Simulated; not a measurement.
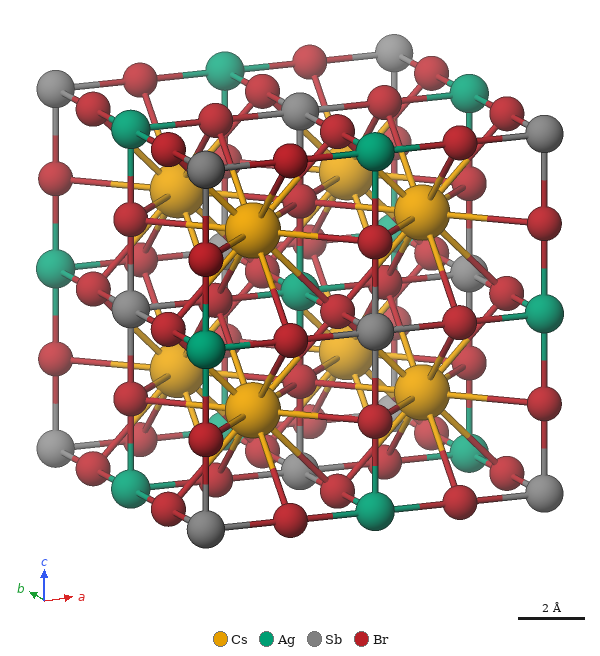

This is solid Cs$_{2}$AgSbBr$_{6}$ (set up in Fm-3m). The picture is a ball-and-stick view of the conventional cell (4 times the calculation's cell), seen slightly off an axis. Lengths and directions refer to the drawn axes.

Computed with an electronic-structure code, DFT r2SCAN, scalar-relativistic, plane waves, PAW. Settings: plane-wave cutoff 500 eV; k-point mesh 4 × 4 × 4; occupations gaussian; smearing width 0.02 eV; no spin polarisation.

Change: The volume is changed by −6.0 %. The atoms are relaxed in that cell.

Input file:
```yaml
crystal:
  lattice:
    - [0.0, 5.5062762718, 5.5062762718]
    - [5.5062762718, 0.0, 5.5062762718]
    - [5.5062762718, 5.5062762718, 0.0]
  atoms:
    - { symbol: Cs, position: [0.75, 0.75, 0.75] }
    - { symbol: Cs, position: [0.25, 0.25, 0.25] }
    - { symbol: Ag, position: [0.5, 0.5, 0.5] }
    - { symbol: Sb, position: [0.0, 0.0, 0.0] }
    - { symbol: Br, position: [0.749676278, 0.250323722, 0.250323722] }
    - { symbol: Br, position: [0.250323722, 0.250323722, 0.749676278] }
    - { symbol: Br, position: [0.250323722, 0.749676278, 0.749676278] }
    - { symbol: Br, position: [0.250323722, 0.749676278, 0.250323722] }
    - { symbol: Br, position: [0.749676278, 0.250323722, 0.749676278] }
    - { symbol: Br, position: [0.749676278, 0.749676278, 0.250323722] }
basis:
  ecutwfc: 500
kpoints:
  mp_grid: { grid: [4, 4, 4] }
hamiltonian:
  xc: r2scan
scf:
  occupations: { method: gaussian, width: 0.02 }
output:
  forces: true
  stress: true
  eigenvalues: true
relax:
  adjacent_minimum: "off"
  f_tol: 0.01
  max_steps: 30
```

Launched with:
```bash
dft run input.yaml --threads 2 --pin off --max-ram 5120MiB --backend cpu --events-out ev --progress --plain --runs-dir out
```

Q: What is the effect?

A: It costs 11.4 meV per atom. Pressure: 0.0 GPa before, 1.8 GPa after. The gap on the k-mesh goes from 1.13 to 0.98 eV. The drawn cell changes as follows: a = b = c 11.242 → 11.013 Å (−2.0 %); the volume changes by −6.0 %. The largest moves relative to the cell, 0.018 Å, are those of Br5, Br6, Br7, Br8, Br9 and Br10. Br7 goes along −a. Cs and Sb and Ag stay in place. Some distances before and after: Br–Cs 3.975 → 3.894 Å, Ag–Br 2.817 → 2.741 Å, Br–Sb 2.804 → 2.765 Å. The space group stays Fm-3m (No. 225).

The changed structure in the same view:

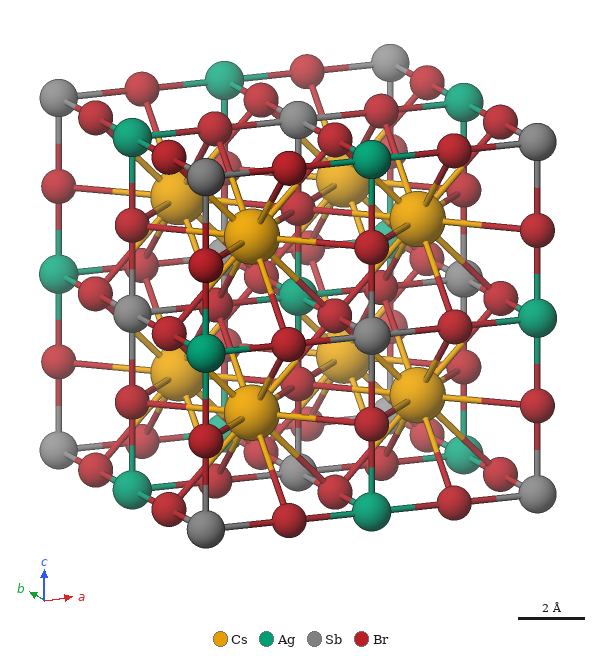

Wall time of the runs with 10 atoms in the input: r2SCAN relaxation, 50 s; r2SCAN cell relaxation, 79 s. They ran on 2 threads of Arm Neoverse V1. This isn't a like-for-like benchmark. The hosts were shared, so the times are rough. The program was a development build.
